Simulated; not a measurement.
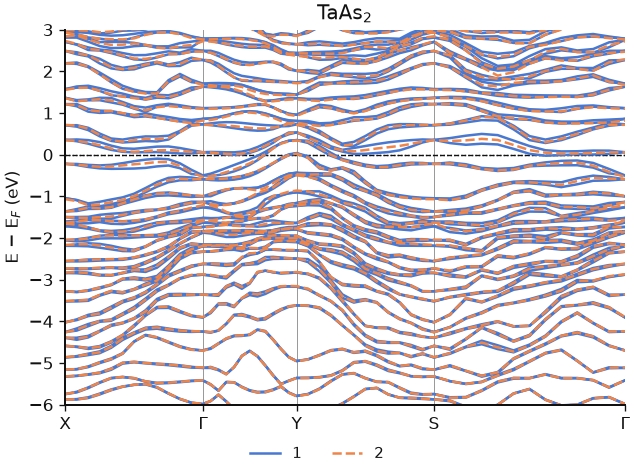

Band structures of a (001) slab cut from TaAs$_{2}$ (C2/m), ended by Ta above and As below, 12 atoms in the cell, by two methods on the same cell. Each is counted from its own Fermi level.

> Which curve is which? The methods: PBE+SOC, PBE.

1 is PBE+SOC; 2 is PBE. PBE+SOC gives a metal and PBE gives a metal. Spin-orbit coupling splits levels that are degenerate without it.

Settings. PBE+SOC: DFT PBE, spin-orbit coupling, plane waves, PAW, 11×8×1 k mesh, 420 eV cutoff. PBE: DFT PBE, scalar-relativistic, plane waves, PAW, no spin polarisation, 11×8×1 k mesh, 420 eV cutoff.

Cost: of two timed runs behind this (inputs of 12 atoms), the shorter took 2.6 min of wall time and the longer 28 min, on 4 threads of Intel Xeon at 2.7 GHz. The hosts were shared, and the program was a development build.
